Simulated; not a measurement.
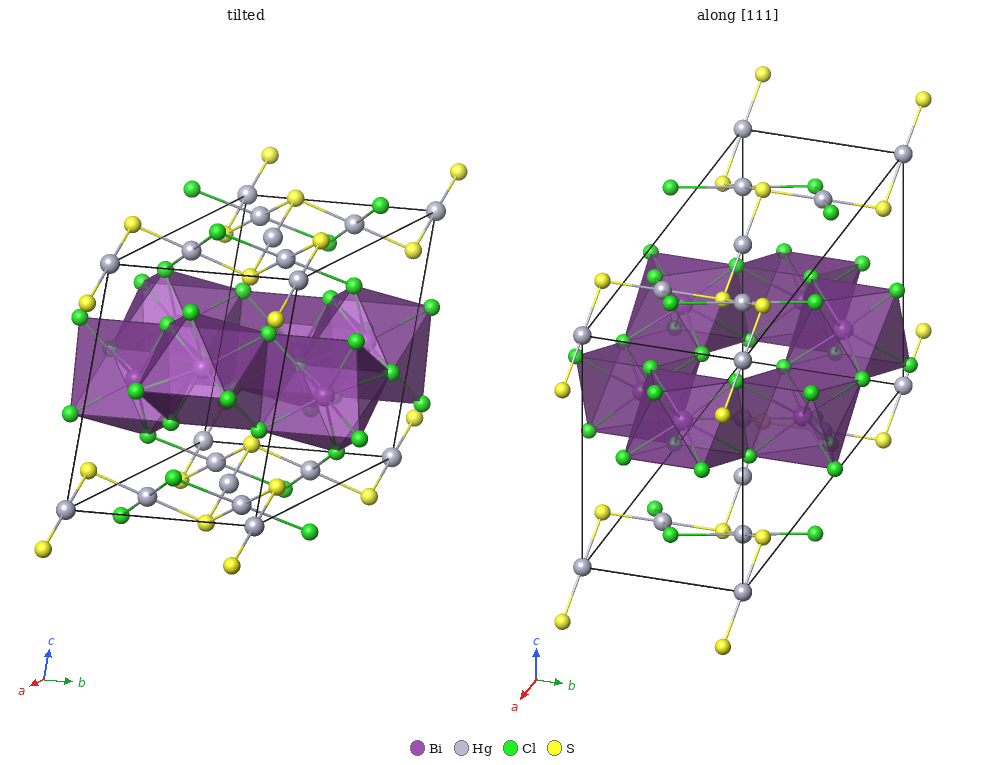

Polyhedral model, viewed slightly off an axis and along [111]. One conventional unit cell is framed, with atoms on its boundary repeated. Some atoms of the next cells are drawn as well.

- The solid is Hg$_{3}$Bi$_{2}$S$_{2}$Cl$_{8}$.
- The atoms follow space group C2/m (No. 12); the Bravais lattice is base-centred monoclinic.
- It has 30 atoms to the cell (6 Hg, 4 Bi, 4 S, 16 Cl).
- Within bonding distance, the neighbour counts come to Hg 2 to 4 (mean 3.3), Bi 7, S 3 and Cl 2 to 3 (mean 2.2).

The model is a measured structure from the Crystallography Open Database, scaled to 102.5 % of the listed volume; its atoms and cell weren't optimised. The program was used for an electronic-structure calculation on it.

The run behind this (15 atoms in its input) took 43 s of wall time on one thread (processor not recorded). The program was a development build.
